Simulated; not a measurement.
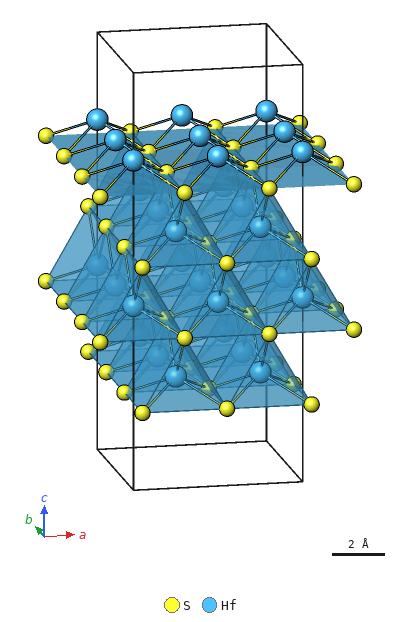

The input geometry (polyhedral view of the 2 × 2 repeat of the cell, with the vacuum cut short, seen slightly off an axis; polyhedra are completed across the faces of the cell).

HfS: single-point calculation (part 1 of 2)

The run: single-point calculation of HfS (slab, 8 atoms in the cell). Method and program: DFT LDA, scalar-relativistic, plane waves, PAW, no spin polarisation.

The structure derives from a Materials Project entry. It belongs to a series of runs on one base structure; here: functional: lda. Figures and captions count atoms from 1; the log counts them from 0 in places.

## Output
```
Engine: dft, x86_64-unknown-linux-gnu
Pseudopotentials: kind: paw
Pseudopotential: S, paw, valence charge 6, recommended cutoff 420 eV (normal), S.paw
Pseudopotential: Hf, paw, valence charge 26, recommended cutoff 420 eV (normal), Hf.paw
Functional definition: SPW92
  exchange = slater_x
  correlation = pw_c
Crystal: 8 atoms, lattice volume = 282.604 Å³
Basis set: ecut = 420 eV, 5519 PW (Γ)
Bands: 77, of which v1, the nominal top of the filled ones, is band 64 counted from 1 (63 counted from 0)
Symmetry: 4 space group operations
Space group: Pmm2 (ITA 25), of the structure as read, at distance tolerance 6.6e-5 Å
k-points: 36 of 100
Non-local potential: S, projectors of the file, l = 0: 2, l = 1: 2, l = 2: 2
Non-local potential: Hf, projectors of the file, l = 0: 3, l = 1: 2, l = 2: 2, l = 3: 3
PAW form: soft (Blöchl's): semilocal exchange-correlation on the pseudo side does not see the compensation charge
PAW frozen core: S, regenerated for the run's functional, and the local potential with it (the file was generated under x = pbe(κ = 0.804, μ = 0.2195149727645171), c = pbe(β = 0.06672455060314922))
PAW frozen core: Hf, regenerated for the run's functional, and the local potential with it (the file was generated under x = pbe(κ = 0.804, μ = 0.2195149727645171), c = pbe(β = 0.06672455060314922))
PAW one-centre angular grid: S, 110 points (default); XC on 64 Gauss nodes
PAW one-centre angular grid: Hf, 590 points (default); XC on 64 Gauss nodes
Initial density: superposition of atomic densities (neutral atoms: chi_scale 0, normalization atom), corrected by the library's trained network
Initial wavefunctions: pseudopotential atomic-orbital guess
Functional: x = slater, c = lda
SCF iter   1: F=—  HF=-65396.458102 eV  |F-HF|=—  |Δ(HF+E_count)|=         —  Δρ=5.14e-3  dr2=1.84e-1  ethr=1.77e-3  p=0.020 e·Å  D=1.29e-2 V/Å  ΔV_dip=-0.32 eV  dr2_dipole=2.55e-2  V_vac-E_F(+/−)=4.30/4.62 eV  ⟨swp⟩=7.2  Hψ=11492  notcnv=0  defer=6
efield: sawtooth ramp at fractional position 0.9800 (placed from the atoms, in the widest stretch of the axis that holds none; the zero of the levels goes with the place), width 0.0400; the density the first Hamiltonian is built on has a dipole p = 0.020 e·Å; the dipole correction subtracts the counter field D = 1.29e-2 V/Å, which shifts the + side's vacuum level by -0.32 eV against the − side's; the planar-averaged density in the ramp window peaks in size at 2.9e-5 e/Å³
preconditioner: auto → LDOS  [metal: Δε(μ)=0.061 eV  Ē_g=16.557 eV  σ=0.100 eV  W_gap=0.31  n_scr=62 (ndim 8)  ℏωp=24.2 eV  f_vac=0.478  D(μ)=3.20/eV (n_scr^D=10)  β→1.0]
SCF iter   2: F=—  HF=-65396.447724 eV  |F-HF|=—  |Δ(HF+E_count)|=   1.04e-2  Δρ=2.30e-3  dr2=2.92e-2  ethr=1.44e-4  p=0.005 e·Å  D=2.91e-3 V/Å  ΔV_dip=-0.07 eV  dr2_dipole=3.32e-3  V_vac-E_F(+/−)=4.68/4.75 eV  ⟨swp⟩=2.0  Hψ=5310  notcnv=0  defer=208
SCF iter   3: F=—  HF=-65396.444593 eV  |F-HF|=—  |Δ(HF+E_count)|=   3.13e-3  Δρ=1.54e-3  dr2=2.21e-2  ethr=2.28e-5  p=-0.006 e·Å  D=-4.05e-3 V/Å  ΔV_dip=0.10 eV  dr2_dipole=4.38e-5  V_vac-E_F(+/−)=4.73/4.63 eV  ⟨swp⟩=2.9  Hψ=5198  notcnv=0  defer=208
SCF iter   4: F=—  HF=-65396.440295 eV  |F-HF|=—  |Δ(HF+E_count)|=   4.30e-3  Δρ=6.04e-4  dr2=2.92e-3  ethr=1.73e-5  p=-0.006 e·Å  D=-3.83e-3 V/Å  ΔV_dip=0.09 eV  dr2_dipole=1.63e-4  V_vac-E_F(+/−)=4.78/4.69 eV  ⟨swp⟩=2.1  Hψ=4698  notcnv=0  defer=208
SCF iter   5: F=—  HF=-65396.439723 eV  |F-HF|=—  |Δ(HF+E_count)|=   5.72e-4  Δρ=2.04e-4  dr2=4.81e-4  ethr=2.28e-6  p=-0.009 e·Å  D=-5.49e-3 V/Å  ΔV_dip=0.14 eV  dr2_dipole=1.40e-5  V_vac-E_F(+/−)=4.82/4.69 eV  ⟨swp⟩=2.1  Hψ=4710  notcnv=0  defer=208
SCF iter   6: F=—  HF=-65396.439633 eV  |F-HF|=—  |Δ(HF+E_count)|=   8.98e-5  Δρ=7.63e-5  dr2=5.19e-5  ethr=3.76e-7  p=-0.010 e·Å  D=-6.60e-3 V/Å  ΔV_dip=0.16 eV  dr2_dipole=1.22e-7  V_vac-E_F(+/−)=4.86/4.69 eV  ⟨swp⟩=2.1  Hψ=4580  notcnv=0  defer=208
SCF iter   7: F=—  HF=-65396.439711 eV  |F-HF|=—  |Δ(HF+E_count)|=   7.86e-5  Δρ=3.20e-5  dr2=7.85e-6  ethr=4.06e-8  p=-0.011 e·Å  D=-7.28e-3 V/Å  ΔV_dip=0.18 eV  dr2_dipole=4.77e-7  V_vac-E_F(+/−)=4.87/4.69 eV  ⟨swp⟩=2.5  Hψ=4572  notcnv=0  defer=163
SCF iter   8: F=—  HF=-65396.439711 eV  |F-HF|=—  |Δ(HF+E_count)|=   3.98e-7  Δρ=1.69e-5  dr2=3.00e-6  ethr=6.13e-9  p=-0.012 e·Å  D=-7.45e-3 V/Å  ΔV_dip=0.18 eV  dr2_dipole=7.49e-7  V_vac-E_F(+/−)=4.88/4.69 eV  ⟨swp⟩=2.2  Hψ=4773  notcnv=0  defer=163
SCF iter   9: F=—  HF=-65396.439711 eV  |F-HF|=—  |Δ(HF+E_count)|=   4.57e-8  Δρ=7.07e-6  dr2=3.88e-7  ethr=2.34e-9  p=-0.012 e·Å  D=-7.52e-3 V/Å  ΔV_dip=0.19 eV  dr2_dipole=6.62e-9  V_vac-E_F(+/−)=4.88/4.69 eV  ⟨swp⟩=2.1  Hψ=4378  notcnv=0  defer=163
SCF iter  10: F=-65396.439711 eV  HF=-65396.439711 eV  |F-HF|=6.35e-8  |Δ(HF+E_count)|=   1.73e-8  Δρ=3.99e-6  dr2=9.49e-8  ethr=7.81e-11  p=-0.012 e·Å  D=-7.54e-3 V/Å  ΔV_dip=0.19 eV  dr2_dipole=2.44e-8  V_vac-E_F(+/−)=4.88/4.69 eV  ⟨swp⟩=18.4  Hψ=25686  notcnv=0
SCF 1 converged in 10 iterations: F = -65396.439711 eV  dr2 = 9.49e-8
  greatest PAW one-centre occupation: 0.998 electrons in one spin orbital (limit 2), on the Hf atom at site 7 (counted from 0), in its partial waves of l = 3
```

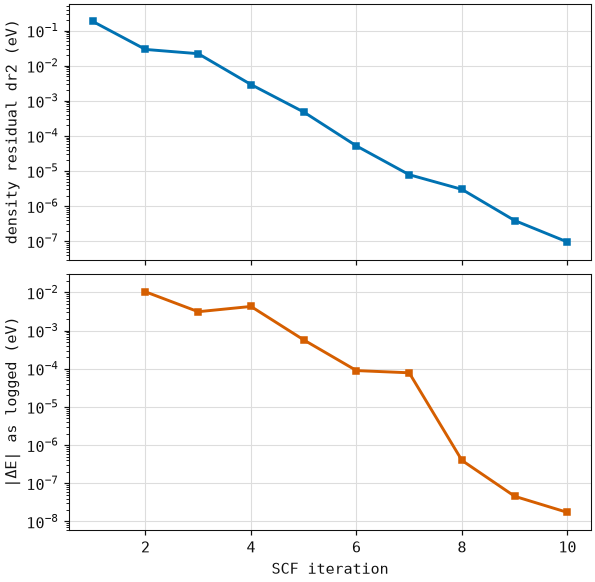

Convergence of the self-consistent field: density residual dr2 and size of the energy change against the SCF iteration. The residual falls at every step.

```
WARN: The output density's exchange-correlation potential varies sharply where the density is thin. Do not read a vacuum level from v_tot or v_xc, or from such a field of the output density. On a cell that repeats whose density bears no net charge and no dipole along the vacuum's axis use v_es (v_loc + v_h of the components); under efield.dipole_correction with no amplitude use v_es + v_field, which holds any external_charges[].barrier, or the levels of the report's work_function block, which leave it out; under a non-zero efield.amplitude the vacuum is tilted and has no level; on a cell that repeats and bears such a dipole with no correction it is tilted too, and efield.dipole_correction with no amplitude gives each side of its ramp a level where efield: is served; in a cell that repeats whose density bears a net charge (total_charge, or a fill off its count) it is curved and has none; of a slab under crystal.periodic whose density bears no net charge use v_es, which has a level on each side, short of where the two are joined; of another it falls or rises all the way out and has none; of a slab beside external_charges read slab_vacuum_level instead, which it has where they leave it neutral. The grid or the basis barely resolves most such structure, and the values can differ between equally converged runs; as a rule a tighter scf.convergence.dr2_threshold does not remove it. Where the density itself ripples (under the LDA too) a higher basis.ecutwfc lessens it. The files hold the spikes' plane waves up to the density's cutoff. Files: v_tot_of_output_density and the like, and their columns of v_z.tsv (output.write_potential); v_xc_of_output_density and the like, and their columns of v_comp_z.tsv (output.write_potential_components). Measured: with its Gaussian average of σ = 0.25 Å subtracted twice, the exchange-correlation potential is over 0.1 eV at 113 of the grid points where the equally averaged density (valence and model cores) is under 1e-3 e/Å³, and 0.304 eV at the most among them, at an averaged density of 1.7e-5 e/Å³. The input density's (outcome.potential() and, of a run that writes arrays, v_tot and v_xc) is over 0.1 eV, so measured, at 143 points of its own thin density, 0.306 eV at the most. See output.write_potential in the manual, Limitations
SCF converged after 10 iterations
Free energy (F): -65396.439711 eV
Harris-Foulkes:  -65396.439711 eV  (|F-HF|=6.35e-8)
Internal energy: -65396.422071 eV  (E = F + TS)
E sigma→0 (E₀):  -65396.430891 eV
Entropy (-TS):   -0.017639 eV (-2.205 meV/atom)
Fermi energy:    6.286390 eV
Dipole field:    D = -0.007363 V/Å  (p = -0.011500 e·Å, saw-weighted, corrected)
Work function:   Φ+ = 4.8787 eV   Φ− = 4.6969 eV
Levels:          The Fermi level and band energies are counted from a zero that moves with the ramp; work functions are not
--- Per-component energies (eV) ---
  E_band       = -1384.909067
  E_kinetic    = 2138.030811
  E_local      = -176701.504332  (includes V_loc(G=0)·N_el)
  E_nonlocal   = -4816.497654
  E_hartree    = 86886.400117
  E_xc         = -1580.137789
  E_vxc        = -1424.299100  (∫ρ·V_xc dr)
  E_paw        = -29014.502828  (= ΣΔE_a)
  E_vpaw       = 5646.276655  (= ΣTr[D̂ρ^β])
  E_aug_tail   = 0.000000  (compensation charges beyond the density's cutoff)
  E_efield     = 0.000042  (sawtooth field / dipole correction)
  E_vefield    = 0.285630  (∫n·V_field dr)
  E_ewald      = 57681.347801
  E_core_change = 10.441760  (= ΣΔE_core)
  E_smearing   = -0.017639  (= −TS)
  E_closure    = 0.000000  (closes the sum)
  Σ components = -65396.439711   (vs F -65396.439711, Δ=0.00e0)
--- Forces (eV/Å), atoms counted from 1 ---
  atom   1  S      0.00000000     0.00000000     0.03911597
  atom   2  Hf     0.00000000     0.00000000     0.24625858
  atom   3  S      0.00000000     0.00000000    -0.00308988
  atom   4  Hf     0.00000000     0.00000000    -0.16258923
  atom   5  S      0.00000000     0.00000000    -0.09171358
  atom   6  Hf     0.00000000     0.00000000     0.33213490
  atom   7  S      0.00000000     0.00000000    -0.03876238
  atom   8  Hf     0.00000000     0.00000000    -0.32182453
  max |Σ_I F_I| component: 4.70e-4 eV/Å
--- Stress (GPa, compression-positive) ---
       -3.722710       0.000000       0.000000
        0.000000      -4.448951       0.000000
        0.000000       0.000000      -1.213393
  P = ⅓ Tr σ = -3.1284 GPa (-31.284 kbar)
--- Band table (eV; the first three rows and the last of 36) ---
  k-point 0: bands = ["-56.3079", "-56.3001", "-55.9843", "-55.9257", "-25.1596", "-25.0087", "-24.9340", "-24.9204", "-24.8816", "-24.7860", "-24.7567", "-24.7238", "-24.6808", "-24.5773", "-24.5539", "-24.4893", "-9.6309", "-9.0872", "-8.4426", "-7.7308", "-6.3479", "-6.3421", "-6.3395", "-6.3387", "-6.3321", "-6.3254", "-6.3121", "-6.3098", "-6.3082", "-6.3039", "-6.3026", "-6.3001", "-6.2747", "-6.2720", "-6.0245", "-6.0184", "-6.0090", "-6.0060", "-5.9940", "-5.9752", "-5.9663", "-5.9656", "-5.9609", "-5.9526", "-5.9495", "-5.9415", "-5.8945", "-5.8899", "-1.2506", "-0.1651", "1.1770", "1.5754", "1.9946", "2.3440", "2.4983", "2.5872", "2.7525", "2.8524", "3.5673", "3.6734", "3.7185", "4.0326", "4.1307", "4.3250", "5.6162", "8.0774", "8.1374", "8.3278", "8.3354", "8.6551", "8.9016", "8.9590", "9.1874", "9.2082", "9.4860", "9.6044", "9.6131"]
```

The LDA single point behind this (8 atoms in its input) needed 84 s (wall time) on one thread of virtual AMD Turin (Zen 5), with a peak memory of 0.8 GiB. The command was `dft run input.yaml --threads 1 --pin off --max-ram 2560MiB --backend cpu --events-out ev --progress --plain --runs-dir out`. The host was shared, and the program was a development build.
